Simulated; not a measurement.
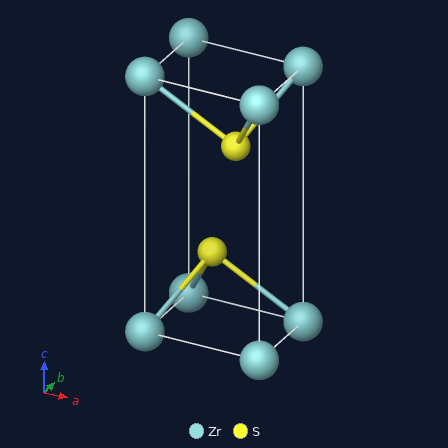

System: ZrS₂, space group P-3m1 (No. 164). The picture shows the conventional cell.

The given structure:
```
CELL_PARAMETERS angstrom
3.63000 0.00000 0.00000
-1.81500 3.14367 0.00000
0.00000 0.00000 5.85000
ATOMIC_POSITIONS crystal
Zr 0.00000 0.00000 0.00000
S 0.33333 0.66667 0.24920
S 0.66667 0.33333 0.75080
```

How it was computed, with an electronic-structure code: periodic Kohn-Sham DFT of a crystal at fixed atoms, scaled to the stated factor times the given cell; pressure positive in compression, energy less spherical unpolarised free atoms. Level: PBEsol.

- method: all-electron LAPW
- relativity: scalar
- k mesh: 8×8×4
- occupations: Fermi–Dirac
- smearing width: 0.02 eV
- basis error target: 1 (meV/atom)
- nucleus: Gaussian

V(given) is 22.25 Å³/atom.

Describe the result: the energy less free atoms and pressure against V/V(given). The V/V(given) takes the values 0.94, 0.98, 1.00, 1.01, 1.04.

A third-order Birch–Murnaghan fit gives V0 = 22.18 Å³/atom, B0 = 98.1 GPa and B′ = 3.8. The energy less free atoms is −7.0701 eV/atom at V/V(given) 0.94 and −7.0821 eV/atom at 1.04; the lowest computed point is at V/V(given) 1.00 (−7.0941 eV/atom), and no other minimum shows among the points. The pressure falls from 6.4 GPa at V/V(given) 0.94 to −3.9 GPa at 1.04, and changes sign near 1.00.

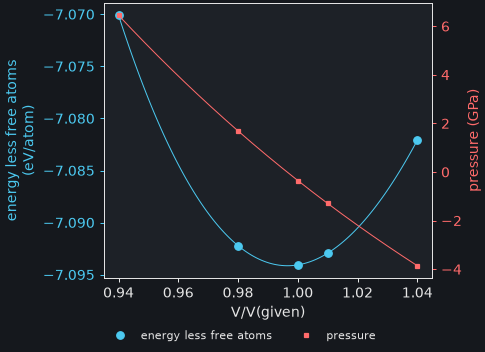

Limits of the calculation: the atomic fractions, and in a volume scan the shape, are frozen while scaling, which makes layered, chain and framework solids too stiff.

Run times: 5 timed runs behind this (inputs of 3 atoms) took 17 to 25 s of wall time each (median 17 s), on one thread of Arm Neoverse V2. Launch command: `dft run input.yaml --threads 1 --pin off --max-ram 4096MiB --backend cpu --events-out ev --progress --plain --runs-dir out`. The hosts were shared with other jobs. The program was a development build.
